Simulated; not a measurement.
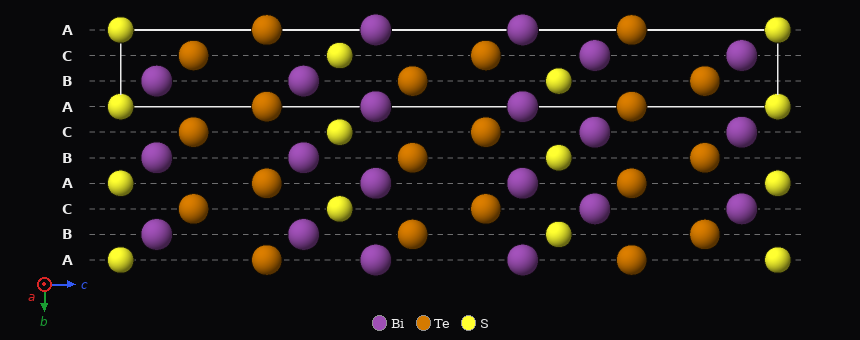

The picture looks along a close-packed row of the hexagonal mesh; c points to the right. The dashed lines mark the three columns A (0, 0), B (1/3, 2/3) and C (2/3, 1/3). The sequence starts with the first layer at or above the cell's origin.

Bi₂Te₂S (space group R-3m, No. 166): a calculation's input that goes back to an entry of the Crystallography Open Database (an earlier step may have relaxed or displaced it).

Give the sequence of layers in one repeat, with element and column.

S(A) – Bi(B) – Te(C) – Te(A) – Bi(B) – S(C) – Bi(A) – Te(B) – Te(C) – Bi(A) – S(B) – Bi(C) – Te(A) – Te(B) – Bi(C) (15 layers in 31.88 Å).

How are the S and Te layers alone stacked?

S and Te layers alone: ACACBCBAB, a mixed type, (chh) in Jagodzinski's notation.

Which positions between or in the S and Te layers do the other atoms fill?

Bi: six octahedral sites (per hexagonal cell). Three of the nine gaps between S and Te layers are empty, 3.55 Å wide.

The PBE single point behind this (5 atoms in its input) took 3.9 min on one thread of Intel Xeon Platinum 8488C (Sapphire Rapids), with a peak memory of 2.4 GiB. The host was shared with other jobs. The program was a development build.
